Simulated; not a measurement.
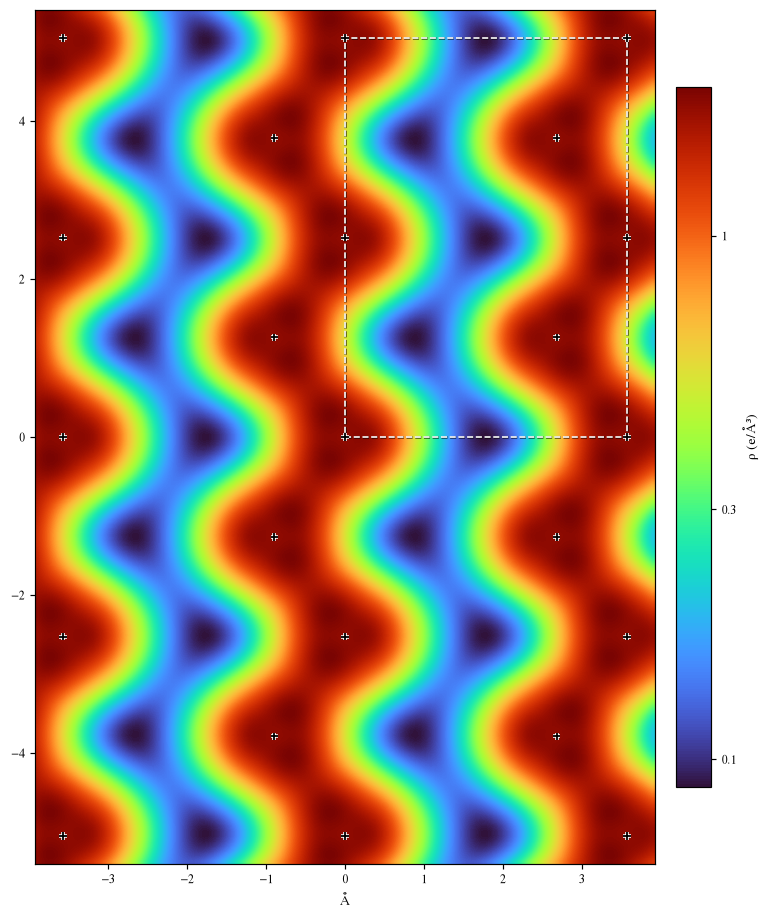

The valence charge density (pseudo) on a plane through atoms (crosses mark nuclei in the plane).

These are results of DFT PBE, scalar-relativistic, plane waves, PAW, not measurements.

Candidates:
A. CaFe2P2, a = 3.84 Å, b = 3.84 Å, c = 10.83 Å, α = 90.00°, β = 90.00°, γ = 90.00°. Space group I4/mmm; changed on purpose from its base cell (volume × 1.10, shape and atoms relaxed); computed pressure about −5 GPa in this cell; computed without spin polarisation.
B. C, a = 3.57 Å, b = 3.57 Å, c = 3.57 Å, α = 90.00°, β = 90.00°, γ = 90.00°. Space group Fd-3m.
C. Te2Mo (slab), a = 3.56 Å, b = 3.56 Å, c = 46.97 Å, α = 90.00°, β = 90.00°, γ = 120.00°. Computed without spin polarisation.

Which system is this?

Answer. Candidate B: C on the (011) plane of the conventional cell, which holds C. C–C (1.55 Å): the density is about 1.6 e/Å³ at the midpoint.

Wall-clock times: PBE cell relaxation (2 runs, 2 to 6 atoms), 3.3 s to 2.1 min each on 1 to 2 threads; PBE fixed-volume relaxation (5 atoms), 3.7 min on one thread. They ran on Arm Neoverse V1 or Arm Neoverse V2. This isn't a like-for-like benchmark. The hosts were shared, and the program was a development build.
